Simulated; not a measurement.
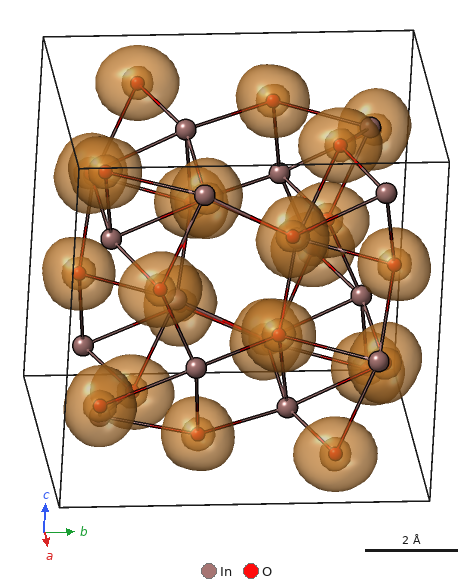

In16O23 (cell charge +1, with a compensating background) (cell with a defect). Isosurface of the electron localisation function at 0.7 (orange), seen at an oblique angle. Only the valence region is drawn (cores and ρ < 0.01 e/Å³ removed). Sticks mark near contacts.

Spin-polarised.

These are results of DFT PBE, scalar-relativistic, plane waves, PAW, not measurements.

In a PAW calculation such maps are meaningful between the atoms, not at the nuclei.

```
In O
1.0
    -5.57523   -3.21886    4.91903
     5.57523   -3.21886    4.91903
     0.00000    6.43773    4.91903
In O
16 23
Cartesian
  0.0031 0.0113 9.4705
  0.0029 3.2311 4.5589
  2.8186 -1.6487 4.5803
  -2.8356 -1.6836 4.4815
  -0.0480 0.0063 12.6303
  0.0106 3.2266 7.7328
  2.7974 -1.6019 7.7402
  -2.8263 -1.6889 7.8101
  0.0754 -0.0037 5.2143
  0.0062 -3.2059 10.1916
  -2.7775 1.6097 10.2262
  2.7792 1.5991 10.1824
  -0.0033 0.0080 2.0655
  0.0096 -3.2079 7.0190
  -2.8270 1.6720 7.0773
  2.7843 1.5961 7.0283
  3.6232 -0.1830 6.1378
  0.8269 4.6493 6.1458
  0.8190 1.4360 11.0729
  0.8275 1.7855 6.1263
  0.8291 -1.4244 11.0541
  -1.9610 -2.9546 6.1340
  3.6134 -3.0504 6.1554
  1.1409 -1.6045 6.1566
  -4.3643 -1.5670 6.1577
  -1.6594 -0.0062 11.0553
  -1.6536 3.2179 6.1655
  1.9620 0.1776 8.6054
  -3.5835 0.1596 8.5666
  -0.8132 -4.6291 8.6054
  -0.8562 -1.4150 3.7251
  -1.1526 1.6147 8.5923
  4.4355 1.6047 8.6068
  1.6439 -0.0757 3.6671
  1.6836 -3.2077 8.6517
  -0.8307 -1.7561 8.5589
  -0.8113 1.4177 3.6994
  1.9611 3.0333 8.6039
  -3.6736 2.9943 8.6245
```

### Identify the bonds, lone pairs and shells in this picture.

The ELF exceeds this value in 23 regions wrapped around O (the valence shell of each), counted in one cell of 39 atoms. Any copies at cell faces, edges or corners count once. Along the contacts the grid gives the following. In–O (2.10 Å): the ELF peaks at about 0.80 in the valence shell of O, 0.6 Å from its nucleus, and is about 0.15 at the midpoint: no shared electron pair shows on this line. In–O (2.14 Å): the ELF peaks at about 0.80 in the valence shell of O, 0.6 Å from its nucleus, and is about 0.15 at the midpoint; no localised pair shows between them.

Cost: the PBE relaxation behind this (39 atoms in its input) needed 2.1 min of wall time on 8 threads of Arm Neoverse V2, with a peak memory of 4.1 GiB. Command: `dft run input.yaml --threads 8 --pin off --max-ram 16384MiB --backend cpu --events-out ev --progress --plain --runs-dir out`. The host was shared, and the program was a development build.
